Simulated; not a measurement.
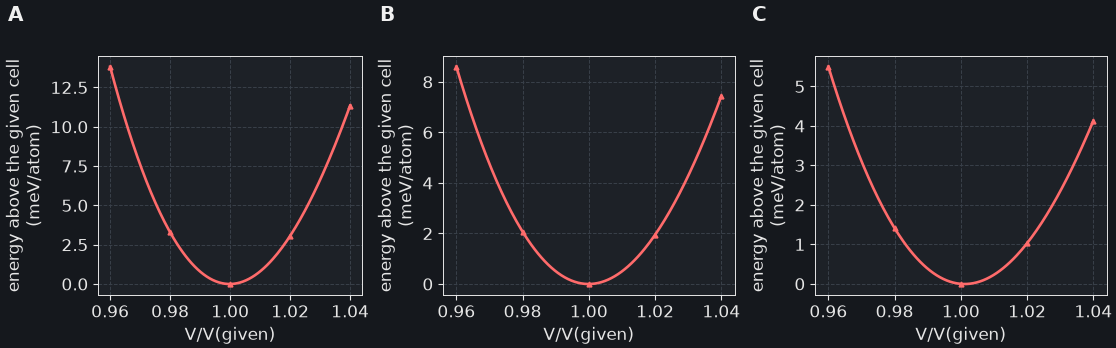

Each panel shows the energy above the given cell against V/V(given) for one of these solids: SbPd, P6_3/mmc (No. 194), 19.8 Å³/atom; ZnO, P6_3mc (No. 186), 12.1 Å³/atom; ZrSe₂, P-3m1 (No. 164), 23.4 Å³/atom.

Calculation: plane-wave density functional theory, PAW datasets, Gaussian smearing 0.05 eV: equation of state, the given zero-pressure cell scaled in volume with shape and atoms relaxed (as far as symmetry leaves them free). Level: revPBE with D3(BJ), no spin polarisation. The state reached is without moments.

Question: Match the panels to the solids.

Answer: A is SbPd (energy above the given cell from 0.00 meV/atom to 13.82 meV/atom); B is ZnO (energy above the given cell from 0.00 meV/atom to 8.60 meV/atom); C is ZrSe₂ (energy above the given cell from 0.00 meV/atom to 5.50 meV/atom).

For SbPd, limits of the calculation: no spin-orbit coupling, which matters for these elements.

Cost: 15 of the runs behind this (inputs of 3 to 4 atoms) needed 2.5 to 4.2 s of wall time each (median 2.8 s), on 4 threads of Arm Neoverse V1 or Arm Neoverse V2. The hosts were shared, and the program was a development build.
